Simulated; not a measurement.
ZrIr

Input

```
crystal:
  lattice:
    - [3.318, 0.0, 0.0]
    - [0.0, 3.318, 0.0]
    - [0.0, 0.0, 3.318]
  atoms:
    - { symbol: Zr, position: [0.5, 0.5, 0.5] }
    - { symbol: Ir, position: [0.0, 0.0, 0.0] }
scf:
  occupations: { method: methfessel_paxton, width: 0.1 }
output:
  forces: true
  stress: true
  eigenvalues: true
  write_density: true
  write_potential: true
  elf: true
  volumetric_format: npy
kpoints:
  mp_grid: { grid: [14, 14, 14] }
hamiltonian:
  xc: lda
relax:
  f_tol: 0.01
  adjacent_minimum: "off"
  cell: { stress_tol: 0.05 }
```

Launched as:

```sh
dft run input.yaml --threads 1 --pin off --max-ram 3072MiB --backend cpu --events-out ev --progress --plain --runs-dir out
```

Below, planes, directions and counts refer to the conventional cell (a = 3.25 Å, b = 3.25 Å, c = 3.25 Å, α = 90.00°, β = 90.00°, γ = 90.00°).

The fields are those of the relaxed geometry.

Space group Pm-3m; computed without spin polarisation.

Theory: DFT LDA, scalar-relativistic, plane waves, PAW.

> Predict the valence pseudo-density and electron localisation function between the atoms.

Zr–Ir (2.81 Å): the density is about 0.33 e/Å³ at the midpoint; the ELF is about 0.30 at the midpoint (no localised pair shows between them).

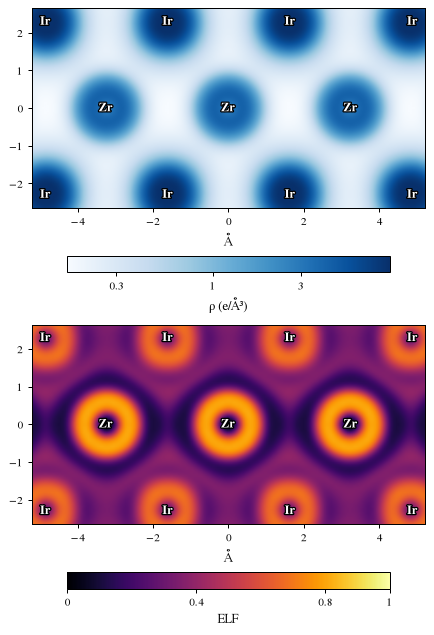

Computed valence pseudo-density and electron localisation function on the (011) plane of the conventional cell, in this order. 

Timing: the LDA cell relaxation behind this (2 atoms in its input) took 24 s on one thread of Intel Xeon Platinum 8488C (Sapphire Rapids), with a peak memory of 0.45 GiB. The host was shared, and the program was a development build.
